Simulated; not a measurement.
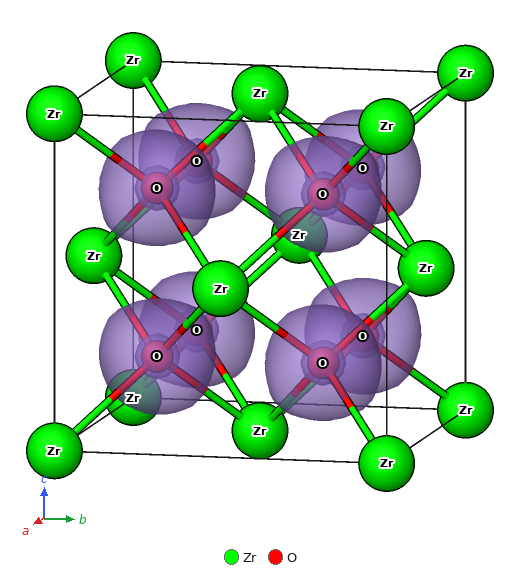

Figure. ZrO2. Isosurface of the ELF at 0.65 (purple), seen slightly off an axis. Core shells and regions of very low density are left out. Sticks mark near contacts.

Space group Fm-3m; a structure from a database of computed crystals, not necessarily the ambient phase; computed pressure about 20 GPa in this cell.

Computed with an electronic-structure code, Kohn-Sham DFT of a periodic cell, RPBE, built-in PAW.

In a PAW calculation such maps are meaningful between the atoms, not at the nuclei.

Identify the bonds, lone pairs and shells in this picture.

Answer. The surface consists of eight regions wrapped around O (the valence shell of each), counted in one cell of 12 atoms. Any copies at cell faces, edges or corners count once. Profiles from the grid: Zr–O (2.17 Å): the ELF peaks at about 0.85 in the valence shell of O, 0.6 Å from its nucleus, and drops to about 0.20 between the two atoms (no localised pair shows between them).

Does the calculation make it a metal, or give it a gap?

Answer. It is gapped, with a Kohn–Sham gap of 3.6 eV on the k-point mesh, an upper bound to the gap of this method.

The RPBE single point behind this (3 atoms in its input) needed 0.9 s of wall time on 2 threads of Arm Neoverse V1, with a peak memory of 0.28 GiB. Launch command: `dft run input.yaml --threads 2 --pin off --max-ram 5120MiB --backend cpu --events-out ev --progress --plain --runs-dir out`. The host was shared, so the time is rough. The program was a development build.
